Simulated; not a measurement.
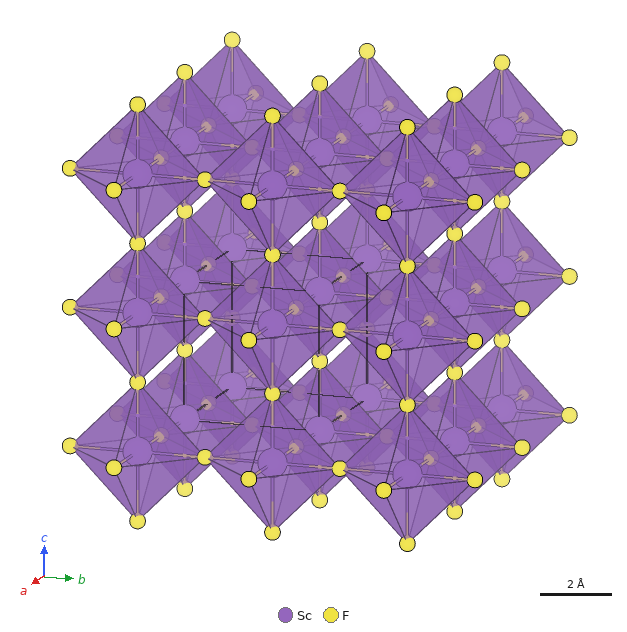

The image is a polyhedral drawing of a crystal, viewed slightly off an axis. The drawing covers 2×2×2 cells, and the solid lines enclose one conventional unit cell. Some atoms of the next cells are drawn as well.

ScF3, space group Pm-3m (No. 221), a = 4.06 Å, b = 4.06 Å, c = 4.06 Å, α = 90.00°, β = 90.00°, γ = 90.00°.

Computational set-up: unnamed code, DFT PBE, scalar-relativistic, plane waves, PAW, a cutoff energy of 420 eV, a 6×6×6 k-point mesh, Gaussian smearing of 0.02 eV, no spin polarisation.

**What is the band gap, if any?**

An insulator at this level, with a gap of 6.15 eV on the k-mesh (the true edges may lie between mesh points, so the gap can be somewhat smaller).

Its origin is an entry, possibly a prediction, of the Crystallography Open Database. Cell shown after relaxation with the program, DFT PBE, scalar-relativistic, plane waves, PAW.

The PBE cell relaxation behind this (4 atoms in its input) took 2.7 s on one thread of AMD EPYC 7R43 (Zen 3), with a peak memory of 0.4 GiB. The host was shared with other jobs. The program was a development build.
